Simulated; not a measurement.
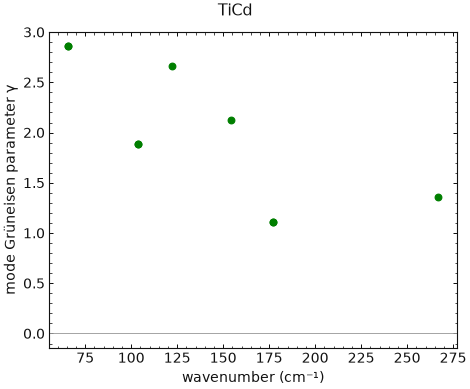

The picture above shows the mode Grüneisen parameters against frequency for TiCd, space group P4/nmm (No. 129).

Structure:
```
CELL_PARAMETERS angstrom
2.86768 0.00000 0.00000
0.00000 2.86768 0.00000
0.00000 0.00000 8.86119
ATOMIC_POSITIONS crystal
Ti 0.00000 0.50000 0.61067
Ti 0.50000 0.00000 0.38933
Cd 0.00000 0.50000 0.13330
Cd 0.50000 0.00000 0.86670
```

Calculation: mode Grüneisen parameters, minus d ln(frequency) over d ln(volume), from cells at 0.98 and 1.02 times the rest volume with shape and atoms relaxed, modes matched by rank; plane waves with PAW datasets, Γ-centred k mesh. Level: PBEsol, no spin polarisation.

```csv
setting,value
wave cutoff,420 eV
k mesh,14×14×6
occupations,Fermi–Dirac
smearing width,0.15 eV
phonon method,linear response
q mesh,1×1×1
```

Q: What range do the mode Grüneisen parameters cover, and does any mode soften under pressure?

A: They run from 1.11 to 2.86; none is negative, so every mode shown stiffens under compression.

Keep in mind: metal sensitive to the k mesh.

Wall times: PBEsol fixed-volume relaxation (2 runs, 4 atoms), 1.7 min each; PBEsol cell relaxation (4 atoms), 2.1 min; PBEsol phonon run (3 runs), 5 to 6.7 min each. They ran on one thread of Arm Neoverse V1 or Arm Neoverse V2. The times give a sense of scale, and aren't a controlled comparison. The hosts were shared, and the program was a development build.
